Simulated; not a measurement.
## BC₃₀: nudged elastic band (part 1 of 3)

The run: nudged elastic band of BC₃₀ (defect cell, 31 atoms in the cell). Method and program: DFT PBE+D3(BJ), scalar-relativistic, plane waves, PAW, no spin polarisation.

The structure derives from a Materials Project entry. It belongs to a series of runs on one base structure; here: climbing-image band for the jump of B by 1.10 A.

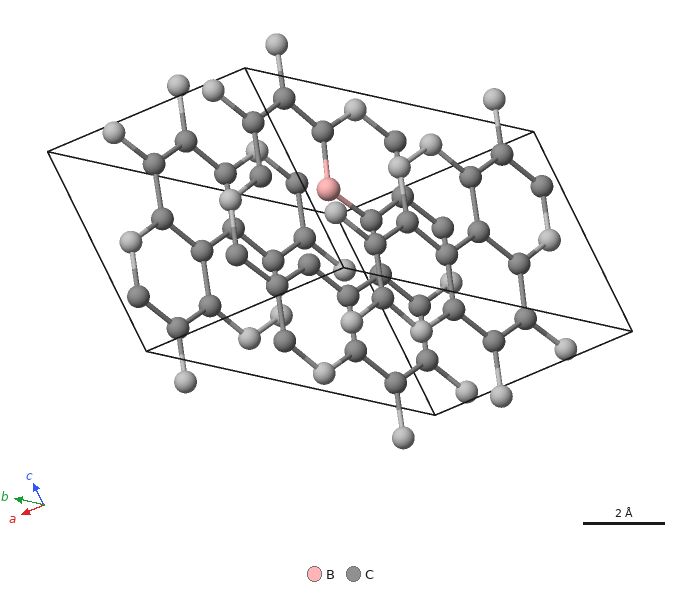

Fig. 1: The input geometry (ball-and-stick view of the cell of the calculation, seen at an oblique angle; neighbours outside the cell are drawn fainter). An atom can appear more than once, as a periodic image. Near neighbours in the periodic cell (some may lie outside the picture): B has 2 C at 1.51 Å; C has 3 C at 1.40 to 1.45 Å; C has 2 C at 1.40 Å; C has 1 B at 1.51 Å and 2 C at 1.40 to 1.43 Å.

**Key numbers**

| quantity | value |
| --- | --- |
| outcome | converged |
| barrier, forward | 0.357 eV |
| barrier, backward | 0.357 eV |
| electrons treated | 123 |
| hardware | 4 threads of Arm Neoverse V2, 24 GiB of memory available, shared host |
| wall time | 14 min (CPU time 38 min) |
| peak memory | 4 GiB |

**Notes**

The order of the saddle point was not checked.

**The input**
```yaml
crystal:
  lattice:
    - [0.0, 0.0, 7.1348525476]
    - [-4.9294762873, 4.2690516923, 3.5674262738]
    - [-4.9294762874, -4.2690516922, 3.5674262738]
  atoms:
    - { symbol: B, position: [0.375, 0.5603005227, 0.6896994773] }
    - { symbol: C, position: [0.875, 0.5408066201, 0.7091933799] }
    - { symbol: C, position: [0.2478549101, 0.9167819374, 0.5875082425] }
    - { symbol: C, position: [0.7497710022, 0.914921617, 0.5855363787] }
    - { symbol: C, position: [0.1258496295, 0.2889989333, 0.4593018078] }
    - { symbol: C, position: [0.6286830925, 0.2861306792, 0.4565031357] }
    - { symbol: C, position: [0.0002289978, 0.6644636213, 0.335078383] }
    - { symbol: C, position: [0.5021450899, 0.6624917575, 0.3332180626] }
    - { symbol: C, position: [0.375, 0.0427370363, 0.2072629637] }
    - { symbol: C, position: [0.875, 0.0410631954, 0.2089368046] }
    - { symbol: C, position: [0.2501858756, 0.4197350142, 0.0798932345] }
    - { symbol: C, position: [0.7498807175, 0.4168586358, 0.0833799292] }
    - { symbol: C, position: [0.1213169075, 0.7934968643, 0.9638693208] }
    - { symbol: C, position: [0.6241503705, 0.7906981922, 0.9610010667] }
    - { symbol: C, position: [1.0001192825, 0.1666200708, 0.8331413642] }
    - { symbol: C, position: [0.4998141244, 0.1701067655, 0.8302649858] }
    - { symbol: C, position: [0.5028277258, 0.3350802307, 0.6592643177] }
    - { symbol: C, position: [0.0005986837, 0.3322652066, 0.666537426] }
    - { symbol: C, position: [0.875, 0.706561605, 0.543438395] }
    - { symbol: C, position: [0.2521998821, 0.0763848943, 0.4192153415] }
    - { symbol: C, position: [0.7511464054, 0.0807989919, 0.4169081973] }
    - { symbol: C, position: [0.1260308918, 0.4568902024, 0.2910480141] }
    - { symbol: C, position: [0.624675517, 0.457287921, 0.2933610451] }
    - { symbol: C, position: [0.4978001179, 0.8307846585, 0.1736151057] }
    - { symbol: C, position: [-0.0011464054, 0.8330918027, 0.1692010081] }
    - { symbol: C, position: [0.375, 0.2091550415, 0.0408449585] }
    - { symbol: C, position: [0.875, 0.207365452, 0.042634548] }
    - { symbol: C, position: [0.2471722742, 0.5907356823, 0.9149197693] }
    - { symbol: C, position: [0.7494013163, 0.583462574, 0.9177347934] }
    - { symbol: C, position: [0.125324483, 0.9566389549, 0.792712079] }
    - { symbol: C, position: [0.6239691082, 0.9589519859, 0.7931097976] }
basis:
  ecutwfc: 420
  xc_grid: 2
kpoints:
  mp_grid: { grid: [4, 4, 4], shift: [0.0, 0.0, 0.0] }
hamiltonian:
  xc: pbe
  dispersion: d3bj
scf:
  occupations: { method: gaussian, width: 0.1 }
output:
  forces: true
neb:
  images: 5
  f_tol: 0.05
  max_iterations: 70
  order_check: false
  final_atoms:
    - { symbol: B, position: [0.375, 0.689699272, 0.560300728] }
    - { symbol: C, position: [0.875, 0.5434383885, 0.7065616115] }
    - { symbol: C, position: [0.2471722456, 0.9149197494, 0.5907357595] }
    - { symbol: C, position: [0.7494013371, 0.917734743, 0.5834625827] }
    - { symbol: C, position: [0.1260309367, 0.2910479479, 0.4568901787] }
    - { symbol: C, position: [0.6246756321, 0.2933609254, 0.4572878104] }
    - { symbol: C, position: [0.0005986629, 0.6665374173, 0.332265257] }
    - { symbol: C, position: [0.5028277544, 0.6592642405, 0.3350802506] }
    - { symbol: C, position: [0.375, 0.0408449714, 0.2091550286] }
    - { symbol: C, position: [0.875, 0.0426345729, 0.2073654271] }
    - { symbol: C, position: [0.2521998308, 0.4192154388, 0.0763848995] }
    - { symbol: C, position: [0.7511464389, 0.4169081792, 0.080798943] }
    - { symbol: C, position: [0.1253243679, 0.7927121896, 0.9566390746] }
    - { symbol: C, position: [0.6239690633, 0.7931098213, 0.9589520521] }
    - { symbol: C, position: [0.9988535611, 0.169201057, 0.8330918208] }
    - { symbol: C, position: [0.4978001692, 0.1736151005, 0.8307845612] }
    - { symbol: C, position: [0.5021451318, 0.3332181276, 0.6624916087] }
    - { symbol: C, position: [0.0002290002, 0.3350783583, 0.6644636413] }
    - { symbol: C, position: [0.875, 0.7091933425, 0.5408066575] }
    - { symbol: C, position: [0.2501859092, 0.079893189, 0.4197349927] }
    - { symbol: C, position: [0.7498807681, 0.0833798818, 0.4168585821] }
    - { symbol: C, position: [0.1258496469, 0.4593018086, 0.2889988975] }
    - { symbol: C, position: [0.6286831728, 0.4565030844, 0.2861305699] }
    - { symbol: C, position: [0.4998140908, 0.8302650073, 0.170106811] }
    - { symbol: C, position: [0.0001192319, 0.8331414179, 0.1666201182] }
    - { symbol: C, position: [0.375, 0.2072630083, 0.0427369917] }
    - { symbol: C, position: [0.875, 0.2089368101, 0.0410631899] }
    - { symbol: C, position: [0.2478548682, 0.5875083913, 0.9167818724] }
    - { symbol: C, position: [0.7497709998, 0.5855363587, 0.9149216417] }
    - { symbol: C, position: [0.1213168272, 0.9638694301, 0.7934969156] }
    - { symbol: C, position: [0.6241503531, 0.9610011025, 0.7906981914] }
```

Run as:
```bash
dft run input.yaml --threads 4 --pin off --max-ram 10240MiB --backend cpu --events-out ev --progress --plain --runs-dir out
```

**Log**
```
Warning: neb: disabling space-group detection — the band's intermediate images generally break the endpoint symmetry, so no spatial operation reduces the k-mesh or symmetrises the density, except that a semilocal band can use its path's symmetry ahead of convergence; time reversal is kept, so that k and −k are solved as one point where they differ and the mesh holds both, and exact exchange and, on two spinor components, a DFT+U term hold to it where the run has them: on two components no moment then forms, and a state that bears one, which a typed moment (crystal.atoms[].spin; refused beside efield: under a hybrid functional) reaches, can lie lower, under hf by electronvolts; crystal.symmetry.detect: false (a key that needs symmetry detection or time reversal refuses this as the deck is read) with time_reversal: false beside it drops time reversal too
Engine: dft, aarch64-unknown-linux-gnu
Pseudopotentials: kind: paw
Pseudopotential: B, paw, valence charge 3, recommended cutoff 420 eV (normal), B.paw
Pseudopotential: C, paw, valence charge 4, recommended cutoff 420 eV (normal), C.paw
Functional definition: PBE
  parameter kappa = 0.804
  parameter beta = 0.06672455060314922
  exchange = pbe_x(kappa = kappa, mu = beta*pi^2/3)
  correlation = pbe_c(beta = beta)
parallel-image band execution: 4 concurrent image workers
NEB image 0
Crystal: 31 atoms, lattice volume = 300.294 Å³
Basis set: ecut = 420 eV, 5865 PW (Γ), exchange–correlation on 96×100×100 points (8 copies of the dense FFT grid, shifted against one another)
Bands: 93, of which v1, the nominal top of the filled ones, is band 62 counted from 1 (61 counted from 0)
Symmetry: 1 space group operations
k-points: 36 of 64 (time reversal used)
Non-local potential: B, projectors of the file, l = 0: 2, l = 1: 2, l = 2: 1
Non-local potential: C, projectors of the file, l = 0: 2, l = 1: 2, l = 2: 1
PAW form: soft (Blöchl's): semilocal exchange-correlation on the pseudo side does not see the compensation charge
PAW one-centre angular grid: B, 110 points (default); XC on 64 Gauss nodes
PAW one-centre angular grid: C, 110 points (default); XC on 64 Gauss nodes
Initial density: superposition of atomic densities (neutral atoms: chi_scale 0, normalization atom), corrected by the library's trained network
Initial wavefunctions: pseudopotential atomic-orbital guess
Functional: x = pbe(κ = 0.804, μ = 0.2195149727645171), c = pbe(β = 0.06672455060314922)
SCF iter   1: F=—  HF=-7681.933669 eV  |F-HF|=—  |Δ(HF+E_count)|=         —  Δρ=1.13e-2  dr2=7.05e-1  ethr=1.77e-3  ⟨swp⟩=9.2  Hψ=18494  notcnv=0  defer=478
preconditioner: auto → LDOS  [metal: Δε(μ)=0.059 eV  Ē_g=14.888 eV  σ=0.100 eV  W_gap=0.30  n_scr=66 (ndim 8)  ℏωp=23.8 eV  f_vac=0.043  D(μ)=4.68/eV (n_scr^D=16)  β→1.0]
SCF iter   2: F=—  HF=-7681.906494 eV  |F-HF|=—  |Δ(HF+E_count)|=   2.72e-2  Δρ=1.20e-2  dr2=4.80e-1  ethr=5.73e-4  ⟨swp⟩=2.0  Hψ=4589  notcnv=0  defer=797
SCF iter   3: F=—  HF=-7681.856953 eV  |F-HF|=—  |Δ(HF+E_count)|=   4.95e-2  Δρ=1.44e-3  dr2=4.87e-3  ethr=3.91e-4  ⟨swp⟩=1.9  Hψ=2630  notcnv=0  defer=797
SCF iter   4: F=—  HF=-7681.855861 eV  |F-HF|=—  |Δ(HF+E_count)|=   1.09e-3  Δρ=8.99e-4  dr2=2.26e-3  ethr=3.96e-6  ⟨swp⟩=2.0  Hψ=4952  notcnv=0  defer=739
SCF iter   5: F=—  HF=-7681.855381 eV  |F-HF|=—  |Δ(HF+E_count)|=   4.80e-4  Δρ=2.60e-4  dr2=2.04e-4  ethr=1.84e-6  ⟨swp⟩=2.0  Hψ=4285  notcnv=0  defer=739
SCF iter   6: F=—  HF=-7681.855384 eV  |F-HF|=—  |Δ(HF+E_count)|=   2.83e-6  Δρ=8.56e-5  dr2=2.57e-5  ethr=1.65e-7  ⟨swp⟩=2.0  Hψ=4710  notcnv=0  defer=739
SCF iter   7: F=—  HF=-7681.855230 eV  |F-HF|=—  |Δ(HF+E_count)|=   1.54e-4  Δρ=4.31e-5  dr2=7.36e-6  ethr=2.09e-8  ⟨swp⟩=2.0  Hψ=4740  notcnv=0  defer=642
SCF iter   8: F=—  HF=-7681.855230 eV  |F-HF|=—  |Δ(HF+E_count)|=   2.97e-7  Δρ=1.93e-5  dr2=1.68e-6  ethr=5.98e-9  ⟨swp⟩=2.0  Hψ=4328  notcnv=0  defer=642
SCF iter   9: F=—  HF=-7681.855230 eV  |F-HF|=—  |Δ(HF+E_count)|=   2.28e-7  Δρ=8.61e-6  dr2=4.25e-7  ethr=1.37e-9  ⟨swp⟩=2.0  Hψ=4230  notcnv=0  defer=642
SCF iter  10: F=-7681.855229 eV  HF=-7681.855230 eV  |F-HF|=5.82e-8  |Δ(HF+E_count)|=   3.93e-8  Δρ=4.23e-6  dr2=9.28e-8  ethr=8.13e-11  ⟨swp⟩=3.0  Hψ=11264  notcnv=0
SCF 1 converged in 10 iterations: F = -7681.855229 eV  dr2 = 9.28e-8
  greatest PAW one-centre occupation: 0.682 electrons in one spin orbital (limit 2), on the C atom at site 12 (counted from 0), in its partial waves of l = 0
NSCF: frozen V_eff on 36 k-points
NEB image 6
SCF iter   1: F=—  HF=-7681.933705 eV  |F-HF|=—  |Δ(HF+E_count)|=         —  Δρ=1.13e-2  dr2=7.05e-1  ethr=1.77e-3  ⟨swp⟩=9.3  Hψ=18611  notcnv=0  defer=472
SCF iter   2: F=—  HF=-7681.906487 eV  |F-HF|=—  |Δ(HF+E_count)|=   2.72e-2  Δρ=1.20e-2  dr2=4.80e-1  ethr=5.73e-4  ⟨swp⟩=2.0  Hψ=4582  notcnv=0  defer=798
SCF iter   3: F=—  HF=-7681.857017 eV  |F-HF|=—  |Δ(HF+E_count)|=   4.95e-2  Δρ=1.43e-3  dr2=4.84e-3  ethr=3.90e-4  ⟨swp⟩=1.9  Hψ=2609  notcnv=0  defer=798
SCF iter   4: F=—  HF=-7681.855880 eV  |F-HF|=—  |Δ(HF+E_count)|=   1.14e-3  Δρ=9.15e-4  dr2=2.34e-3  ethr=3.94e-6  ⟨swp⟩=2.0  Hψ=4964  notcnv=0  defer=738
SCF iter   5: F=—  HF=-7681.855381 eV  |F-HF|=—  |Δ(HF+E_count)|=   4.99e-4  Δρ=2.67e-4  dr2=2.13e-4  ethr=1.90e-6  ⟨swp⟩=2.0  Hψ=4257  notcnv=0  defer=738
SCF iter   6: F=—  HF=-7681.855382 eV  |F-HF|=—  |Δ(HF+E_count)|=   1.24e-6  Δρ=8.67e-5  dr2=2.62e-5  ethr=1.73e-7  ⟨swp⟩=2.0  Hψ=4710  notcnv=0  defer=738
SCF iter   7: F=—  HF=-7681.855230 eV  |F-HF|=—  |Δ(HF+E_count)|=   1.52e-4  Δρ=4.40e-5  dr2=7.57e-6  ethr=2.13e-8  ⟨swp⟩=2.0  Hψ=4666  notcnv=0  defer=651
SCF iter   8: F=—  HF=-7681.855230 eV  |F-HF|=—  |Δ(HF+E_count)|=   3.13e-7  Δρ=1.96e-5  dr2=1.73e-6  ethr=6.16e-9  ⟨swp⟩=2.0  Hψ=4390  notcnv=0  defer=651
SCF iter   9: F=—  HF=-7681.855230 eV  |F-HF|=—  |Δ(HF+E_count)|=   2.35e-7  Δρ=8.70e-6  dr2=4.32e-7  ethr=1.40e-9  ⟨swp⟩=2.0  Hψ=4259  notcnv=0  defer=646
SCF iter  10: F=-7681.855229 eV  HF=-7681.855230 eV  |F-HF|=5.87e-8  |Δ(HF+E_count)|=   4.01e-8  Δρ=4.24e-6  dr2=9.35e-8  ethr=8.13e-11  ⟨swp⟩=3.0  Hψ=11225  notcnv=0
SCF 2 converged in 10 iterations: F = -7681.855229 eV  dr2 = 9.35e-8
[... from here on the iterations of each SCF are left out, up to the last one ...]
NSCF: frozen V_eff on 36 k-points
NEB end point (image 0): max|allowed force component| = 1.180e-2 eV/Å (the criterion of neb.relax_end_points is 1.000e-2)
NEB end point (image 6): max|allowed force component| = 1.183e-2 eV/Å (the criterion of neb.relax_end_points is 1.000e-2)
NEB image 1
preconditioner: auto → LDOS  [metal: Δε(μ)=0.025 eV  Ē_g=14.870 eV  σ=0.100 eV  W_gap=0.14  n_scr=66 (ndim 8)  ℏωp=23.8 eV  f_vac=0.042  D(μ)=5.61/eV (n_scr^D=34)  β→1.0]
SCF 3 converged in 11 iterations: F = -7681.656574 eV  dr2 = 4.22e-8
NEB image 2
preconditioner: auto → LDOS  [metal: Δε(μ)=0.019 eV  Ē_g=14.860 eV  σ=0.100 eV  W_gap=0.11  n_scr=66 (ndim 8)  ℏωp=23.8 eV  f_vac=0.041  D(μ)=5.69/eV (n_scr^D=34)  β→1.0]
SCF 4 converged in 12 iterations: F = -7681.320252 eV  dr2 = 8.22e-8
NEB image 3
preconditioner: auto → LDOS  [metal: Δε(μ)=0.014 eV  Ē_g=14.855 eV  σ=0.100 eV  W_gap=0.08  n_scr=66 (ndim 8)  ℏωp=23.8 eV  f_vac=0.041  D(μ)=5.54/eV (n_scr^D=26)  β→1.0]
SCF 5 converged in 10 iterations: F = -7681.169919 eV  dr2 = 7.66e-8
NEB image 4
preconditioner: auto → LDOS  [metal: Δε(μ)=0.019 eV  Ē_g=14.859 eV  σ=0.100 eV  W_gap=0.11  n_scr=66 (ndim 8)  ℏωp=23.8 eV  f_vac=0.041  D(μ)=5.69/eV (n_scr^D=34)  β→1.0]
SCF 6 converged in 12 iterations: F = -7681.320250 eV  dr2 = 8.26e-8
NEB image 5
preconditioner: auto → LDOS  [metal: Δε(μ)=0.025 eV  Ē_g=14.871 eV  σ=0.100 eV  W_gap=0.14  n_scr=66 (ndim 8)  ℏωp=23.8 eV  f_vac=0.042  D(μ)=5.61/eV (n_scr^D=34)  β→1.0]
SCF 7 converged in 11 iterations: F = -7681.656573 eV  dr2 = 4.02e-8
NEB iter   1: max|band force component| = 1.867e0 eV/Å  barrier→ = 0.6853 eV  barrier← = 0.6853 eV  Δτ_max = 0.0411 Å  (76 SCF iters)
NEB image 1
Initial density: handed on by an earlier stage of this run
Initial wavefunctions: those handed on with the density
preconditioner: auto → LDOS  [metal: Δε(μ)=0.005 eV  Ē_g=14.817 eV  σ=0.100 eV  W_gap=0.03  n_scr=66 (ndim 8)  ℏωp=23.8 eV  f_vac=0.047  D(μ)=9.29/eV (n_scr^D=66)  β→1.0]
SCF 8 converged in 9 iterations: F = -7681.737086 eV  dr2 = 6.59e-8
NEB image 2
preconditioner: auto → LDOS  [metal: Δε(μ)=0.022 eV  Ē_g=14.792 eV  σ=0.100 eV  W_gap=0.13  n_scr=66 (ndim 8)  ℏωp=23.8 eV  f_vac=0.046  D(μ)=9.22/eV (n_scr^D=66)  β→1.0]
SCF 9 converged in 11 iterations: F = -7681.523154 eV  dr2 = 3.71e-8
NEB image 3
preconditioner: auto → LDOS  [metal: Δε(μ)=0.011 eV  Ē_g=14.797 eV  σ=0.100 eV  W_gap=0.06  n_scr=66 (ndim 8)  ℏωp=23.8 eV  f_vac=0.045  D(μ)=8.99/eV (n_scr^D=66)  β→1.0]
SCF 10 converged in 9 iterations: F = -7681.421075 eV  dr2 = 4.30e-8
NEB image 4
SCF 11 converged in 11 iterations: F = -7681.523152 eV  dr2 = 3.79e-8
NEB image 5
SCF 12 converged in 9 iterations: F = -7681.737084 eV  dr2 = 6.58e-8
NEB iter   2: max|band force component| = 8.819e-1 eV/Å  barrier→ = 0.4342 eV  barrier← = 0.4342 eV  Δτ_max = 0.0415 Å  (49 SCF iters)
NEB image 1
preconditioner: auto → LDOS  [metal: Δε(μ)=0.011 eV  Ē_g=14.812 eV  σ=0.100 eV  W_gap=0.06  n_scr=66 (ndim 8)  ℏωp=23.8 eV  f_vac=0.047  D(μ)=9.29/eV (n_scr^D=66)  β→1.0]
SCF 13 converged in 9 iterations: F = -7681.758331 eV  dr2 = 3.16e-8
NEB image 2
preconditioner: auto → LDOS  [metal: Δε(μ)=0.022 eV  Ē_g=14.779 eV  σ=0.100 eV  W_gap=0.12  n_scr=66 (ndim 8)  ℏωp=23.8 eV  f_vac=0.046  D(μ)=8.29/eV (n_scr^D=58)  β→1.0]
SCF 14 converged in 11 iterations: F = -7681.586066 eV  dr2 = 6.15e-8
NEB image 3
preconditioner: auto → LDOS  [metal: Δε(μ)=0.015 eV  Ē_g=14.765 eV  σ=0.100 eV  W_gap=0.08  n_scr=66 (ndim 8)  ℏωp=23.8 eV  f_vac=0.045  D(μ)=7.25/eV (n_scr^D=50)  β→1.0]
SCF 15 converged in 9 iterations: F = -7681.496034 eV  dr2 = 5.68e-8
NEB image 4
SCF 16 converged in 11 iterations: F = -7681.586064 eV  dr2 = 6.15e-8
NEB image 5
SCF 17 converged in 9 iterations: F = -7681.758329 eV  dr2 = 3.17e-8
NEB iter   3: max|band force component| = 1.359e-1 eV/Å  barrier→ = 0.3592 eV  barrier← = 0.3592 eV  CI = image 3  Δτ_max = 0.0039 Å  (49 SCF iters)
```
